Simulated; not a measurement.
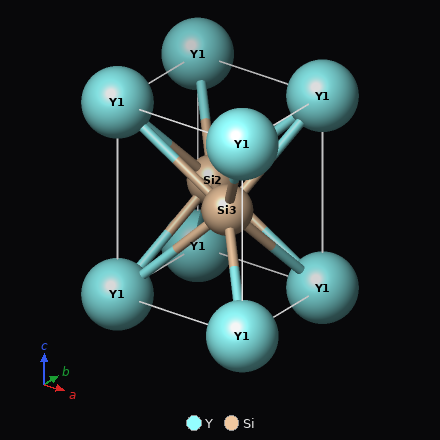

The system is YSi2 (P6/mmm, No. 191; 3 atoms in the cell); the picture shows the reference structure. The energy is mapped over the lattice constants a and c of the conventional cell. First axis: lattice constant a (and b). Second axis: lattice constant c. Nothing is relaxed (symmetry fixes all fractional coordinates). The scan uses a 9 × 9 grid. All energies are given in meV/atom relative to the lowest grid point. Level of theory: DFT PBEsol, scalar-relativistic, plane waves, PAW. Settings: cutoff 420 eV, k-mesh 12×12×10 in the order of the run's cell vectors, methfessel-paxton smearing 0.35 eV, no spin polarisation.

Its coordinates:

```xyz
3
Lattice="4.0625 0.0000 0.0000 -2.0312 3.5182 0.0000 0.0000 0.0000 3.9024" Properties=species:S:1:pos:R:3 pbc="T T T"
Y     0.0000    0.0000    0.0000
Si    0.0000    2.3455    1.9512
Si    2.0312    1.1727    1.9512
```

The input of one point:

```yaml
crystal:
  lattice:
    - [4.0624960435, 0.0, 0.0]
    - [-2.0312480217, 3.5182247765, 0.0]
    - [0.0, 0.0, 3.9023792059]
  atoms:
    - { symbol: "Y", position: [0.0, 0.0, 0.0] }
    - { symbol: Si, position: [0.3333333333, 0.6666666667, 0.5] }
    - { symbol: Si, position: [0.6666666667, 0.3333333333, 0.5] }
basis:
  ecutwfc: 420
kpoints:
  mp_grid: { grid: [12, 12, 10] }
hamiltonian:
  xc: pbesol
scf:
  occupations: { method: methfessel_paxton, width: 0.35 }
output:
  forces: true
  stress: true
  eigenvalues: true
```

Range: lattice constant a (and b) from 3.859 to 4.266 Å; lattice constant c from 3.707 to 4.098 Å.

Q: What landscape does the calculation give?

A: The lowest grid point is at lattice constant a (and b) = 4.062 Å, lattice constant c = 3.902 Å. No other kind of well shows on this grid. The highest grid point, lattice constant a (and b) = 3.859 Å, lattice constant c = 3.707 Å, lies 145 meV/atom above the lowest. Round the minimum the valley is somewhat tilted: raising lattice constant a (and b) shifts the best value of lattice constant c downwards (coupling k₁₂/√(k₁₁k₂₂) about 0.4).

```
lattice constant c ↓, lattice constant a (and b) →  3.859  3.910  3.961  4.012  4.062  4.113  4.164  4.215  4.266
                                             4.098     71     41     24     17     20     30     48     72    102
                                             4.049     70     39     19     11     12     21     37     60     89
                                             4.000     72     38     17      7      5     13     28     49     77
                                             3.951     77     41     17      4      2      7     21     41     67
                                             3.902     85     46     20      5      0      4     16     34     59
                                             3.854     95     53     25      8      1      3     13     30     53
                                             3.805    108     64     33     14      4      4     13     28     50
                                             3.756    125     78     44     22     11      8     15     28     49
                                             3.707    145     95     58     34     20     15     20     31     50
```

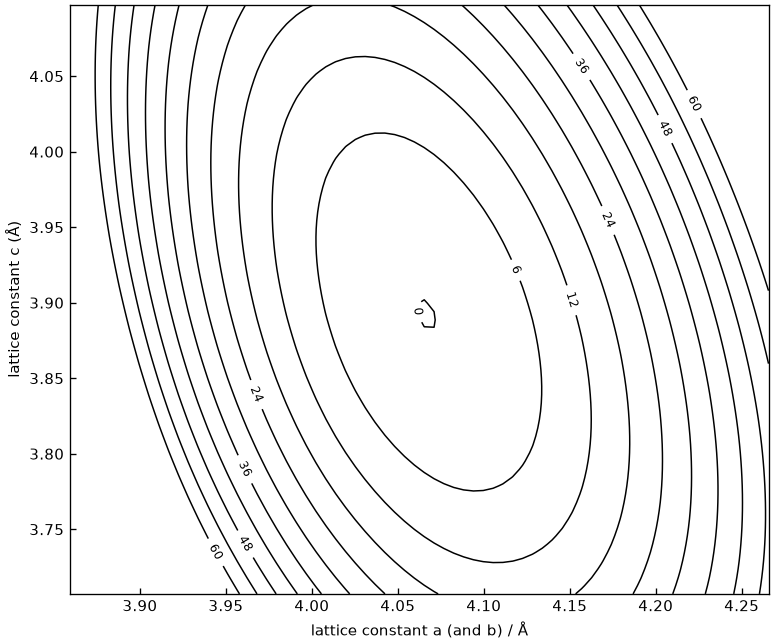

Drawn: contour lines labelled in meV/atom (none above 60). Between grid points the surface is interpolated.

Each point was launched as `dft run input.yaml --threads 1 --pin off --max-ram 2048MiB --backend cpu --events-out ev --progress --plain --runs-dir out`. The whole map (81 points run) took 5.4 min on 1 thread of Arm Neoverse V2, with other jobs on the host.
